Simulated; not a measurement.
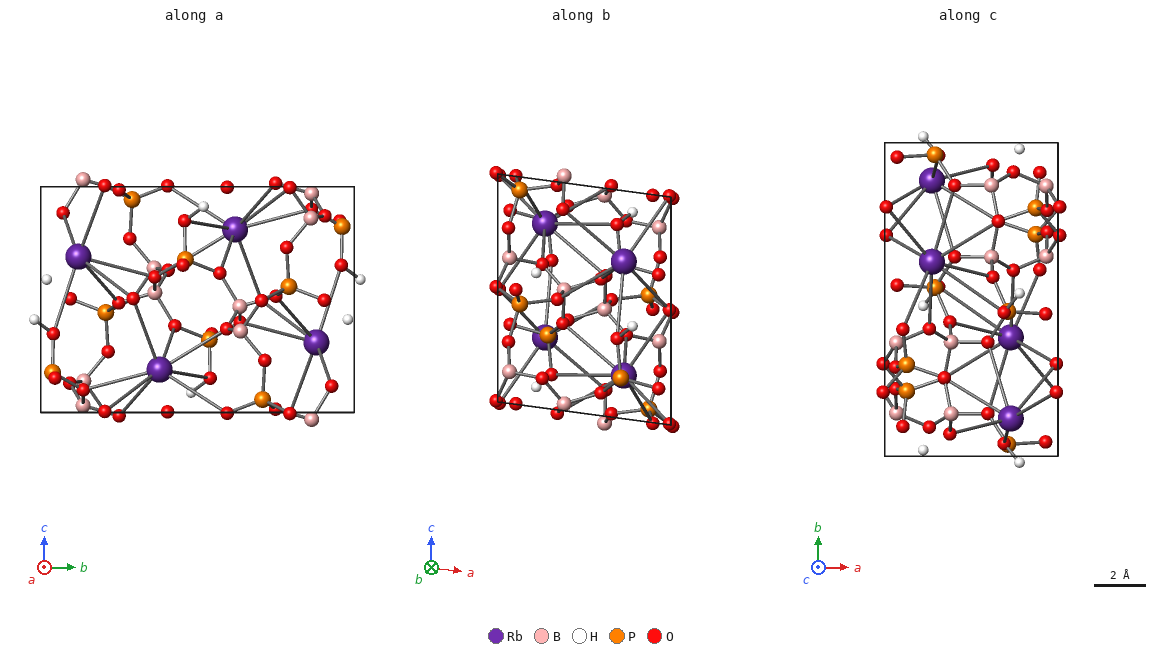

Structure drawing (ball-and-stick), viewed along the a axis, along the b axis and along the c axis. The conventional unit cell is drawn as a box.

The composition is RbB$_{2}$P$_{2}$HO$_{9}$.

> Which atoms are bonded to P?

Four O in a distorted tetrahedral arrangement at about 1.5 to 1.6 Å.

> Describe the connectivity.

The bonds build a three-dimensional framework.

The model was built from a structure listed in the Materials Project. Earlier steps of the study may have refined or changed the cell and positions. It went into a calculation with the program.

Cost: the run behind this (60 atoms in its input) took 69 s of wall time on 4 threads of Arm Neoverse V2, with a peak memory of 4.1 GiB. The host was shared with other jobs. The program was a development build.
